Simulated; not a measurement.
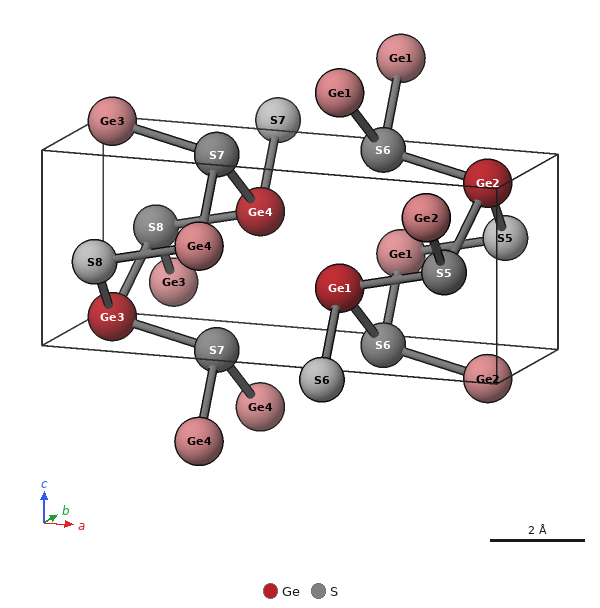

*The structure as given in the input (ball-and-stick view of the cell of the calculation, seen slightly off an axis; neighbours outside the cell are drawn fainter; atoms are numbered from 1 in the order of the input).*

Near neighbours in the crystal (not all of them lie inside the picture): Ge has 3 S at 2.45 to 2.46 Å; S has 3 Ge at 2.45 to 2.46 Å.

**Single-point calculation, with input and output: GeS**

System: GeS (8 atoms in the cell).
Method: DFT, PBE, plane-wave PAW, default files, with spin-orbit coupling.

The run did not end well. It belongs to a series of runs on one base structure; here: spin-orbit coupling at the relaxed positions. Figures and captions count atoms from 1; the log counts them from 0 in places.

The input
```yaml
crystal:
  lattice:
    - [10.47, 0.0, 0.0]
    - [0.0, 3.641, 0.0]
    - [0.0, 0.0, 4.297]
  atoms:
    - { symbol: Ge, position: [0.6209137674, 0.25, 0.371970008] }
    - { symbol: Ge, position: [0.8790862326, 0.75, 0.871970008] }
    - { symbol: Ge, position: [0.1209137674, 0.25, 0.128029992] }
    - { symbol: Ge, position: [0.3790862326, 0.75, 0.628029992] }
    - { symbol: S, position: [0.8505546875, 0.25, 0.4973846626] }
    - { symbol: S, position: [0.6494453125, 0.75, -0.0026153374] }
    - { symbol: S, position: [0.3505546875, 0.25, 1.0026153374] }
    - { symbol: S, position: [0.1494453125, 0.75, 0.5026153374] }
kpoints:
  mp_grid: { grid: [5, 12, 10] }
scf:
  occupations: { method: fermi_dirac, width: 0.02 }
hamiltonian:
  xc: pbe
  pseudopotentials: { kind: paw_fr }
output:
  forces: true
  stress: true
  populations: true
  efg:
    quadrupole_moments_barn: { Ge: -0.196, S: -0.0694 }
    contact_densities: true
magnetization:
  noncollinear: true
  spin_orbit: true
```

Launch command:
```bash
dft run input.yaml --threads 1 --pin off --max-ram 3072MiB --backend cpu --events-out ev --progress --plain --runs-dir out
```

What the program printed
```
Engine: dft, x86_64-unknown-linux-gnu
Pseudopotentials: kind: paw_fr
Pseudopotential: Ge, paw_fr, valence charge 14, recommended cutoff 420 eV (normal), Ge.paw#standard-fr
Pseudopotential: S, paw_fr, valence charge 6, recommended cutoff 420 eV (normal), S.paw#standard-fr
Functional definition: PBE
  parameter kappa = 0.804
  parameter beta = 0.06672455060314922
  exchange = pbe_x(kappa = kappa, mu = beta*pi^2/3)
  correlation = pbe_c(beta = beta)
non-collinear run that drives no moment, with spin-orbit: no starting moment large enough to seed its density (crystal.atoms[].spin), no starting occupations that ask for one, no magnetisation constraint and no magnetic field, so the semilocal B_xc is pinned to zero
Crystal: 8 atoms, lattice volume = 163.807 Å³
Basis set: ecut = 420 eV, 3209 PW (Γ), exchange–correlation on 144×50×60 points (8 copies of the dense FFT grid, shifted against one another)
Bands: 96, of which v1, the nominal top of the filled ones, is band 80 counted from 1 (79 counted from 0)
Symmetry: 8 space group operations + 8 with time reversal
Magnetic group: BNS 62.442 (UNI 540), of the structure as read, at distance tolerance 5.5e-5 Å
k-points: 126 of 600
Projection manifold: j_resolved (fully-relativistic pseudo-atomic orbitals)
Non-local potential: Ge, projectors of the file, l = 0: 2, l = 1: 4, l = 2: 6, l = 3: 2
Non-local potential: S, projectors of the file, l = 0: 2, l = 1: 4, l = 2: 4
PAW form: soft (Blöchl's): semilocal exchange-correlation on the pseudo side does not see the compensation charge
PAW one-centre angular grid: Ge, 590 points (default); XC on 64 Gauss nodes
PAW one-centre angular grid: S, 110 points (default); XC on 64 Gauss nodes
Initial density: superposition of atomic densities (chi_scale 0.1, normalization cell, long waves kept (reshape's long-wave potential 0.02 eV rms))
Initial wavefunctions: pseudopotential atomic-orbital guess
Functional: x = pbe(κ = 0.804, μ = 0.2195149727645171), c = pbe(β = 0.06672455060314922)
SCF iter   1: F=—  HF=-20790.918911 eV  |F-HF|=—  |Δ(HF+E_count)|=         —  Δρ=2.86e-2  dr2=1.14e0  dr2_m=0.00e0 (ungated)  ethr=3.10e-3  |M|=0.00e0 ∫|m|=0.00e0 μB  |m|>n=0.0e0 m-floor=0.0e0 τ_xc=0.0e0  β_m=0.30  ⟨swp⟩=6.0  Hψ=27160  notcnv=0
preconditioner: auto → Resta (q_TF=auto, 2.421 Å⁻¹)  ε∞=3.0  [insulator: Δε(μ)=1.152 eV  Ē_g=18.485 eV  σ=0.020 eV  W_gap=1.00  n_scr=44 (ndim 8)  ℏωp=25.9 eV  f_vac=0.000  D(μ)=0.00/eV (n_scr^D=0)  ε∞_Penn≈3.0]
spin=Noncollinear: Resta preconditioning applied to the charge; magnetization (m_x, m_y, m_z) channels mix plain (no charge-response kernel on spin).
```

Outcome

| quantity | value |
| --- | --- |
| outcome | stopped at the time limit |
| space group (tolerance 0.01 Å) | Pnma (62) |
| hardware | 1 thread of Intel Xeon @ 2.50GHz (Skylake/Cascade Lake), 64 GiB of memory available, shared host |
| wall time | 75 s |
| peak memory | 2.4 GiB |

Diagnosis

The run was cut off by its time limit, so the output is incomplete.
